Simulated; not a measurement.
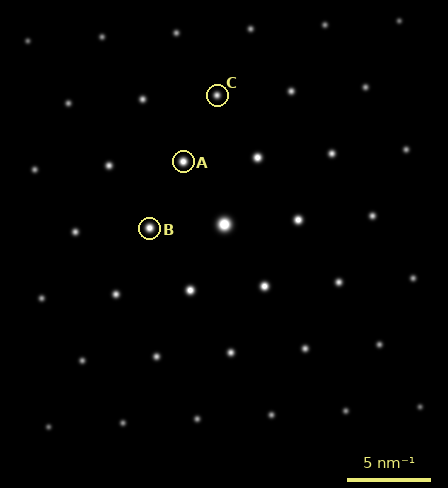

Simulated selected-area electron diffraction pattern (200 kV, kinematic approximation, thin crystal, B = 0.3 Å² for all atoms). The zone axis points towards the electron source and the pattern is seen from the source side.

Crystal: W, space group Im-3m (No. 229), a = 3.15 Å. Structure: the end point of a relaxation with DFT PBEsol, scalar-relativistic, plane waves, PAW.

```
W
1.0
     3.15415    0.00000    0.00000
     0.00000    3.15415    0.00000
     0.00000    0.00000    3.15415
W
2
Direct
  0.00000 0.00000 0.00000
  0.50000 0.50000 0.50000
```

Spot A is indexed -1 1 0 and spot B -1 0 1.

Question: Index the other marked spot.

Answer: C = 2A − B = -1 2 -1 (d = 1.288 Å).

Question: Give [uvw].

Answer: The cross product of A and B is parallel to [111]; every spot obeys hu + kv + lw = 0.

Question: What are the spacings of A and B and the angle between them?

Answer: d(A) = 2.230 Å, d(B) = 2.230 Å, and the angle is 60.0°.

Run time: the PBEsol cell relaxation behind this took 15 s on one thread (processor not recorded). The program was a development build.
